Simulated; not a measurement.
## Cu3SbS4: a changed input and its effect

System: Cu3SbS4 (8 atoms in the cell).
Method of run 1: DFT with r2SCAN, PAW plane waves, no spin polarisation.

The structure derives from an entry of the Crystallography Open Database. Text and figures count atoms from 1; the logs count them from 0 in places.

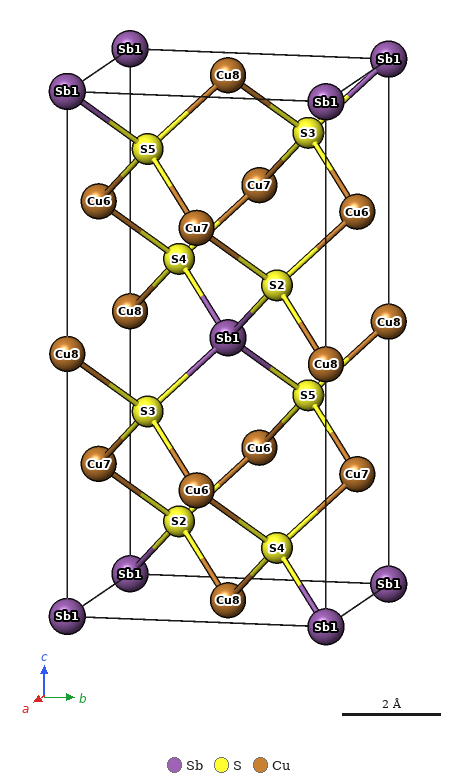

Fig. 1: The structure (ball-and-stick view of the cell 2 times as large as that of the calculation, set on its symmetry axes, seen slightly off an axis; atoms are numbered from 1 in the order of the input).

Input, run 1:
```yaml
crystal:
  lattice:
    - [-2.72710473, 2.72710473, 5.45420946]
    - [2.72710473, -2.72710473, 5.45420946]
    - [2.72710473, 2.72710473, -5.45420946]
  atoms:
    - { symbol: Sb, position: [0.0, 0.0, 0.0] }
    - { symbol: S, position: [0.375, 0.375, 0.5] }
    - { symbol: S, position: [0.625, 0.125, 0.0] }
    - { symbol: S, position: [0.875, 0.875, 0.5] }
    - { symbol: S, position: [0.125, 0.625, 0.0] }
    - { symbol: Cu, position: [0.75, 0.25, 0.5] }
    - { symbol: Cu, position: [0.25, 0.75, 0.5] }
    - { symbol: Cu, position: [0.5, 0.5, 0.0] }
  symmetry: { tolerance: 0.0003 }
kpoints:
  mp_grid: { grid: [5, 5, 5], shift: [0, 0, 0] }
magnetization:
  spin_polarized: false
scf:
  occupations: { method: fermi_dirac }
hamiltonian:
  pseudopotentials: { kind: paw }
  xc: r2scan
basis:
  ecutwfc: 500
output:
  forces: true
  stress: true
  eigenvalues: true
```

Command:
```bash
dft run input.yaml --threads 1 --pin off --max-ram 2560MiB --backend cpu --events-out ev --progress --plain --runs-dir out
```

Hardware: 1 thread of an x86-64 CPU, shared host.

Output, shortened to warnings, some set-up lines, iterations and results (run 1):
```
Basis set: ecut = 500 eV, 4071 PW (Γ), exchange–correlation on 200×200×200 points (64 copies of the dense FFT grid, shifted against one another)
Symmetry: 8 space group operations
k-points: 18 of 125 (time reversal used)
Initial density: superposition of atomic densities (neutral atoms: chi_scale 0, normalization atom), corrected by the library's trained network
[...]
SCF iter   1: F=—  HF=-30018.425307 eV  |F-HF|=—  |Δ(HF+E_count)|=         —  Δρ=2.88e-2  dr2=9.30e-1  dr2_τ=2.79e-2  ethr=1.77e-3  ⟨swp⟩=7.4  Hψ=4396  notcnv=0  defer=17
SCF iter   2: F=—  HF=-30018.461753 eV  |F-HF|=—  |Δ(HF+E_count)|=   3.64e-2  Δρ=2.30e-2  dr2=5.05e-1  dr2_τ=6.64e-3  ethr=9.69e-4  ⟨swp⟩=2.7  Hψ=1953  notcnv=0  defer=51
SCF iter   3: F=—  HF=-30018.324217 eV  |F-HF|=—  |Δ(HF+E_count)|=   1.38e-1  Δρ=6.56e-3  dr2=5.45e-2  dr2_τ=3.12e-4  ethr=5.26e-4  ⟨swp⟩=2.0  Hψ=1479  notcnv=0  defer=51
SCF iter   4: F=—  HF=-30018.314884 eV  |F-HF|=—  |Δ(HF+E_count)|=   9.33e-3  Δρ=1.48e-3  dr2=2.04e-3  dr2_τ=2.75e-5  ethr=5.67e-5  ⟨swp⟩=2.3  Hψ=1550  notcnv=0  defer=30
SCF iter   5: F=—  HF=-30018.315782 eV  |F-HF|=—  |Δ(HF+E_count)|=   8.98e-4  Δρ=1.54e-3  dr2=2.62e-3  dr2_τ=1.44e-5  ethr=2.12e-6  ⟨swp⟩=2.6  Hψ=1674  notcnv=0  defer=13
SCF iter   6: F=—  HF=-30018.315402 eV  |F-HF|=—  |Δ(HF+E_count)|=   3.79e-4  Δρ=5.98e-4  dr2=4.51e-4  dr2_τ=4.18e-6  ethr=2.12e-6  ⟨swp⟩=2.0  Hψ=1858  notcnv=0  defer=13
SCF iter   7: F=—  HF=-30018.315355 eV  |F-HF|=—  |Δ(HF+E_count)|=   4.70e-5  Δρ=3.21e-4  dr2=1.28e-4  dr2_τ=9.14e-7  ethr=4.70e-7  ⟨swp⟩=2.3  Hψ=1462  notcnv=0  defer=13
SCF iter   8: F=—  HF=-30018.315346 eV  |F-HF|=—  |Δ(HF+E_count)|=   9.17e-6  Δρ=8.12e-5  dr2=9.25e-6  dr2_τ=5.12e-8  ethr=1.34e-7  ⟨swp⟩=2.4  Hψ=1399  notcnv=0  defer=13
SCF iter   9: F=—  HF=-30018.315296 eV  |F-HF|=—  |Δ(HF+E_count)|=   5.02e-5  Δρ=8.46e-6  dr2=1.72e-7  dr2_τ=2.18e-9  ethr=9.63e-9  ⟨swp⟩=2.3  Hψ=1543  notcnv=0  defer=13
SCF iter  10: F=-30018.315296 eV  HF=-30018.315296 eV  |F-HF|=3.66e-9  |Δ(HF+E_count)|=   3.14e-8  Δρ=2.24e-6  dr2=1.17e-8  dr2_τ=1.51e-10  ethr=1.04e-10  ⟨swp⟩=8.4  Hψ=3862  …
SCF 1 converged in 10 iterations: F = -30018.315296 eV  dr2 = 1.17e-8
SCF converged after 10 iterations
Free energy (F): -30018.315296 eV
Harris-Foulkes:  -30018.315296 eV  (|F-HF|=3.66e-9)
Internal energy: -30018.302682 eV  (E = F + TS)
E sigma→0 (E₀):  -30018.308989 eV
Entropy (-TS):   -0.012615 eV (-1.577 meV/atom)
Fermi energy:    8.288729 eV
--- Per-component energies (eV) ---
  E_band       = -1799.718090
  E_kinetic    = 1529.863728
  E_local      = -19292.318267  (includes V_loc(G=0)·N_el)
  E_nonlocal   = 1696.636853
  E_hartree    = 8557.631102
  E_xc         = -738.907187
  E_vxc        = -844.133158  (∫ρ·V_xc dr)
  E_paw        = -12104.170850  (= ΣΔE_a)
  E_vpaw       = -2055.224716  (= ΣTr[D̂ρ^β])
  E_aug_tail   = 0.000458  (compensation charges beyond the density's cutoff)
  E_vtau       = 50.208129  (kinetic-family band-sum trace: ∫τ·v_τ [+ j·A + Jᵃ·Aᵃ] dr)
  E_ewald      = -9666.202165
  E_core_change = -0.836354  (= ΣΔE_core)
  E_smearing   = -0.012615  (= −TS)
  E_closure    = 0.000000  (closes the sum)
  Σ components = -30018.315296   (vs F -30018.315296, Δ=0.00e0)
--- Forces (eV/Å), atoms counted from 1 ---
  atom   1  Sb     0.00000000    -0.00000000     0.00000000
  atom   2  S      0.56483331     0.56483331     0.73661413
  atom   3  S      0.56483331    -0.56483331    -0.73661413
  atom   4  S     -0.56483331    -0.56483331     0.73661413
  atom   5  S     -0.56483331     0.56483331    -0.73661413
  atom   6  Cu     0.00000000     0.00000000     0.00000000
  atom   7  Cu     0.00000000    -0.00000000     0.00000000
  atom   8  Cu     0.00000000    -0.00000000    -0.00000000
  max |Σ_I F_I| component: 2.22e-16 eV/Å
--- Stress (GPa, compression-positive) ---
       -1.809434      -0.000000       0.000000
       -0.000000      -1.809434      -0.000000
        0.000000       0.000000      -1.711491
  P = ⅓ Tr σ = -1.7768 GPa (-17.768 kbar)
```

For run 2 the input was changed thus:
```diff
-  xc: r2scan
+  xc: pbe
+  hubbard: { sites: [{ species: Cu, l: d, u_eff: 8.0 }], double_counting: amf }
```

How does run 2 compare with run 1?

The total energies belong to different models, so their difference says nothing on which is more stable or more accurate. The pressure goes from −1.78 to 0.59 GPa. The largest force goes from 1.087 to 1.326 eV/Å. The functional changes from r2SCAN to PBE. The SCF takes 11 iterations against 10. The two runs start from different initial densities, which also moves the count.

Output, shortened to warnings, some set-up lines, iterations and results (run 2):
```
Basis set: ecut = 500 eV, 4071 PW (Γ), exchange–correlation on 100×100×100 points (8 copies of the dense FFT grid, shifted against one another)
Symmetry: 8 space group operations
k-points: 18 of 125 (time reversal used)
Initial density: superposition of atomic densities (chi_scale 0.1, normalization cell, long waves of neutral atoms under a Hubbard term (reshape's long-wave potential 0.01 eV rms, cloud 2.44 Å wide))
[...]
SCF iter   1: F=—  HF=-29970.369245 eV  |F-HF|=—  |Δ(HF+E_count)|=         —  Δρ=3.21e-2  dr2=2.64e0  ethr=2.75e-3  ⟨swp⟩=1.1  Hψ=5409  notcnv=0
SCF iter   2: F=—  HF=-29969.934931 eV  |F-HF|=—  |Δ(HF+E_count)|=   4.34e-1  Δρ=2.18e-2  dr2=8.31e-1  ethr=2.75e-3  ⟨swp⟩=2.9  Hψ=1293  notcnv=0
SCF iter   3: F=—  HF=-29970.006740 eV  |F-HF|=—  |Δ(HF+E_count)|=   7.18e-2  Δρ=2.73e-2  dr2=7.73e-1  ethr=8.66e-4  ⟨swp⟩=3.1  Hψ=1959  notcnv=0  defer=42
SCF iter   4: F=—  HF=-29969.825075 eV  |F-HF|=—  |Δ(HF+E_count)|=   1.82e-1  Δρ=9.47e-3  dr2=1.03e-1  ethr=8.05e-4  ⟨swp⟩=2.1  Hψ=1496  notcnv=0  defer=42
SCF iter   5: F=—  HF=-29969.816202 eV  |F-HF|=—  |Δ(HF+E_count)|=   8.87e-3  Δρ=1.29e-3  dr2=3.24e-3  ethr=1.07e-4  ⟨swp⟩=2.2  Hψ=1447  notcnv=0  defer=38
SCF iter   6: F=—  HF=-29969.819178 eV  |F-HF|=—  |Δ(HF+E_count)|=   2.98e-3  Δρ=1.92e-3  dr2=4.53e-3  ethr=3.37e-6  ⟨swp⟩=2.1  Hψ=1818  notcnv=0  defer=38
SCF iter   7: F=—  HF=-29969.820292 eV  |F-HF|=—  |Δ(HF+E_count)|=   1.11e-3  Δρ=2.42e-3  dr2=6.47e-3  ethr=3.37e-6  ⟨swp⟩=2.0  Hψ=1835  notcnv=0  defer=38
SCF iter   8: F=—  HF=-29969.819465 eV  |F-HF|=—  |Δ(HF+E_count)|=   8.27e-4  Δρ=8.14e-4  dr2=7.43e-4  ethr=3.37e-6  ⟨swp⟩=2.0  Hψ=1287  notcnv=0  defer=38
SCF iter   9: F=—  HF=-29969.819456 eV  |F-HF|=—  |Δ(HF+E_count)|=   9.16e-6  Δρ=2.01e-4  dr2=5.02e-5  ethr=7.74e-7  ⟨swp⟩=2.0  Hψ=1275  notcnv=0  defer=38
SCF iter  10: F=—  HF=-29969.819415 eV  |F-HF|=—  |Δ(HF+E_count)|=   4.12e-5  Δρ=3.64e-5  dr2=1.53e-6  ethr=5.23e-8  ⟨swp⟩=2.0  Hψ=1470  notcnv=0  defer=38
SCF iter  11: F=-29969.819415 eV  HF=-29969.819415 eV  |F-HF|=2.17e-8  |Δ(HF+E_count)|=   3.27e-7  Δρ=4.33e-6  dr2=3.74e-8  ethr=1.04e-10  ⟨swp⟩=11.2  Hψ=5148  notcnv=0
SCF 1 converged in 11 iterations: F = -29969.819415 eV  dr2 = 3.74e-8
SCF converged after 11 iterations
Free energy (F): -29969.819415 eV
Harris-Foulkes:  -29969.819415 eV  (|F-HF|=2.17e-8)
Internal energy: -29969.797708 eV  (E = F + TS)
E sigma→0 (E₀):  -29969.808561 eV
Entropy (-TS):   -0.021708 eV (-2.713 meV/atom)
Fermi energy:    8.366542 eV
--- Per-component energies (eV) ---
  E_band       = -1704.969312
  E_kinetic    = 1533.045730
  E_local      = -19251.555992  (includes V_loc(G=0)·N_el)
  E_nonlocal   = 1676.428038
  E_hartree    = 8520.385137
  E_xc         = -790.412335
  E_vxc        = -785.932907  (∫ρ·V_xc dr)
  E_hubbard    = -0.007285  (on-site DFT+U / exact-exchange correction)
  E_vhub       = -0.014570  (the Hubbard potential's part of the band-sum identity)
  E_paw        = -11991.479291  (= ΣΔE_a)
  E_vpaw       = -1917.710546  (= ΣTr[D̂ρ^β])
  E_aug_tail   = 0.000457  (compensation charges beyond the density's cutoff)
  E_ewald      = -9666.202165
  E_smearing   = -0.021708  (= −TS)
  E_closure    = 0.000000  (closes the sum)
  Σ components = -29969.819415   (vs F -29969.819415, Δ=0.00e0)
DFT+U double counting: amf (around mean field; hamiltonian.hubbard.double_counting)
--- Forces (eV/Å), atoms counted from 1 ---
  atom   1  Sb     0.00000000     0.00000000     0.00000000
  atom   2  S      0.70632251     0.70632251     0.87185328
  atom   3  S      0.70632251    -0.70632251    -0.87185328
  atom   4  S     -0.70632251    -0.70632251     0.87185328
  atom   5  S     -0.70632251     0.70632251    -0.87185328
  atom   6  Cu     0.00000000     0.00000000     0.00000000
  atom   7  Cu     0.00000000    -0.00000000    -0.00000000
  atom   8  Cu     0.00000000     0.00000000     0.00000000
  max |Σ_I F_I| component: 2.23e-16 eV/Å
--- Stress (GPa, compression-positive) ---
        0.569519       0.000000      -0.000000
        0.000000       0.569519      -0.000000
        0.000000       0.000000       0.644497
  P = ⅓ Tr σ = 0.5945 GPa (5.945 kbar)
Occupation matrices written to [file]
```

The two runs side by side:

| quantity | run 1 | run 2 |
| --- | --- | --- |
| outcome | converged | converged |
| free energy per atom (eV) | −3752.2894 | −3746.2274 |
| energy per atom, smearing taken to zero (eV) | −3752.2886 | −3746.2261 |
| pressure (GPa) | −1.78 | 0.59 |
| largest force (eV/Å) | 1.087 | 1.326 |
| SCF iterations | 10 | 11 |
| irreducible k-points | 18 | 18 |
| plane waves at Γ | 4071 | 4071 |
| wall time (shared host) | 45 s | 35 s |
